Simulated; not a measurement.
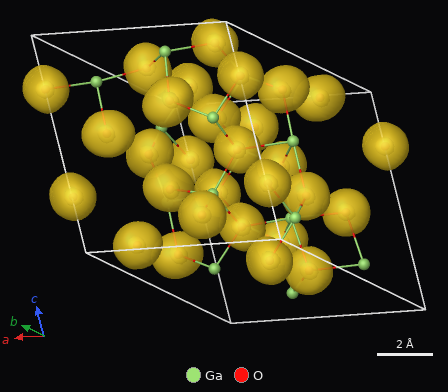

The picture shows: Ga₅O₈ (cell with a defect). Isosurface of the ELF at 0.65 (yellow), seen at an oblique angle. Only the valence region is drawn (cores and ρ < 0.01 e/Å³ removed). Sticks mark near contacts.

Spin-polarised.

These are results of DFT PBE, scalar-relativistic, plane waves, PAW, not measurements.

In a PAW calculation such maps are meaningful between the atoms, not at the nuclei.

The calculation's input:

```
crystal:
  lattice:
    - [-4.8290928629, -1.5416333702, -5.7151521777]
    - [-6.2270640114, 4.6249001107, -0.0062293263]
    - [1.3979711485, 6.166533481, -5.7089228515]
  atoms:
    - { symbol: Ga, position: [0.9009655799, 0.4160407055, 0.4132108658] }
    - { symbol: Ga, position: [0.1509655799, 0.1660407055, 0.1632108658] }
    - { symbol: Ga, position: [0.4009655799, 0.9160407055, 0.9132108658] }
    - { symbol: Ga, position: [0.5990344201, 0.0839592945, 0.0867891342] }
    - { symbol: Ga, position: [0.8490344201, 0.8339592945, 0.8367891342] }
    - { symbol: Ga, position: [0.0990344201, 0.5839592945, 0.5867891342] }
    - { symbol: Ga, position: [0.3490344201, 0.3339592945, 0.3367891342] }
    - { symbol: Ga, position: [0.4648084014, 0.715043681, 0.3299193396] }
    - { symbol: Ga, position: [0.7148084014, 0.465043681, 0.0799193396] }
    - { symbol: Ga, position: [0.9648084014, 0.215043681, 0.8299193396] }
    - { symbol: Ga, position: [0.2148084014, 0.965043681, 0.5799193396] }
    - { symbol: Ga, position: [0.7851915986, 0.034956319, 0.4200806604] }
    - { symbol: Ga, position: [0.0351915986, 0.784956319, 0.1700806604] }
    - { symbol: Ga, position: [0.2851915986, 0.534956319, 0.9200806604] }
    - { symbol: Ga, position: [0.5351915986, 0.284956319, 0.6700806604] }
    - { symbol: O, position: [0.4955088135, 0.4896848043, 0.7632743332], spin: 0.167 }
    - { symbol: O, position: [0.7503632193, 0.2416869295, 0.5063256077] }
    - { symbol: O, position: [0.0003632193, 0.9916869295, 0.2563256077] }
    - { symbol: O, position: [0.2503632193, 0.7416869295, 0.0063256077] }
    - { symbol: O, position: [0.7496367807, 0.2583130705, 0.9936743923] }
    - { symbol: O, position: [0.9996367807, 0.0083130705, 0.7436743923] }
    - { symbol: O, position: [0.2496367807, 0.7583130705, 0.4936743923] }
    - { symbol: O, position: [0.4996367807, 0.5083130705, 0.2436743923] }
    - { symbol: O, position: [0.412440262, 0.9349517816, 0.1518962293] }
    - { symbol: O, position: [0.6583156847, 0.6853224621, 0.9030233056], spin: 0.167 }
    - { symbol: O, position: [0.9153885824, 0.4292926241, 0.6566549071], spin: 0.167 }
    - { symbol: O, position: [0.162440262, 0.1849517816, 0.4018962293] }
    - { symbol: O, position: [0.8429006782, 0.8185003816, 0.5896534613], spin: 0.167 }
    - { symbol: O, position: [0.087559738, 0.5650482184, 0.3481037707] }
    - { symbol: O, position: [0.337559738, 0.3150482184, 0.0981037707] }
    - { symbol: O, position: [0.587559738, 0.0650482184, 0.8481037707] }
    - { symbol: O, position: [0.0727681926, 0.6002147925, 0.8180309538] }
    - { symbol: O, position: [0.3227681926, 0.3502147925, 0.5680309538] }
    - { symbol: O, position: [0.5727681926, 0.1002147925, 0.3180309538] }
    - { symbol: O, position: [0.8227681926, 0.8502147925, 0.0680309538] }
    - { symbol: O, position: [0.1772318074, 0.1497852075, 0.9319690462] }
    - { symbol: O, position: [0.4258661868, 0.8998493518, 0.6790911601], spin: 0.167 }
    - { symbol: O, position: [0.68294213, 0.6466718017, 0.4341677427], spin: 0.167 }
    - { symbol: O, position: [0.9272318074, 0.3997852075, 0.1819690462] }
  host:
    lattice:
      - [6.2270640114, -1.5416333702, 0.0062293263]
      - [6.2270640114, 1.5416333702, 0.0062293263]
      - [-1.3979711485, 0.0, 5.7089228515]
    atoms:
      - { symbol: Ga, position: [0.3414968573, 0.3414968573, 0.6858235543] }
      - { symbol: Ga, position: [0.6585031427, 0.6585031427, 0.3141764457] }
      - { symbol: Ga, position: [0.9100739588, 0.9100739588, 0.205272259] }
      - { symbol: Ga, position: [0.0899260412, 0.0899260412, 0.794727741] }
      - { symbol: O, position: [0.5039749256, 0.5039749256, 0.743311173] }
      - { symbol: O, position: [0.4960250744, 0.4960250744, 0.256688827] }
      - { symbol: O, position: [0.8263039782, 0.8263039782, 0.4356635088] }
      - { symbol: O, position: [0.1736960218, 0.1736960218, 0.5643364912] }
      - { symbol: O, position: [0.1635085074, 0.1635085074, 0.1092008536] }
      - { symbol: O, position: [0.8364914926, 0.8364914926, 0.8907991464] }
basis:
  ecutwfc: 420
  xc_grid: 2
kpoints:
  mp_grid: { grid: [2, 2, 2], shift: [0.5, 0.5, 0.5] }
hamiltonian:
  xc: pbe
scf:
  occupations: { method: gaussian, width: 0.02 }
  lower_state_search: "off"
output:
  forces: true
  stress: false
  eigenvalues: true
  populations: true
  charged_corrections:
    defect_position: [0.65096558, 0.66604071, 0.66321087]
    epsilon:
      - [11.4967, 0.0, -0.5625]
      - [0.0, 11.6406, 0.0]
      - [-0.5625, 0.0, 13.7955]
  write_density: true
  write_potential: true
  elf: true
  volumetric_format: npy
magnetization:
  spin_polarized: true
relax:
  adjacent_minimum: "off"
  f_tol: 0.03
  max_steps: 40
```

Command:

```sh
dft run input.yaml --threads 8 --pin off --max-ram 16384MiB --backend cpu --events-out ev --progress --plain --runs-dir out
```

The fields are those of the run's last geometry, not of the input's.

> Describe the localisation domains.

The ELF exceeds this value in 24 regions wrapped around O (the valence shell of each), counted in one cell of 39 atoms. Regions shared between cells count once.

Values along some short contacts:
Ga–O (1.85 Å): the ELF peaks at about 0.80 in the valence shell of O, 0.6 Å from its nucleus, and is about 0.40 at the midpoint. Ga–O (1.93 Å): the ELF peaks at about 0.85 in the valence shell of O, 0.6 Å from its nucleus, and is about 0.35 at the midpoint.

The PBE relaxation behind this (39 atoms in its input) needed 3.7 min (wall time) on 8 threads of Arm Neoverse V2, with a peak memory of 3.5 GiB. The machine was shared with other jobs. The program was a development build.
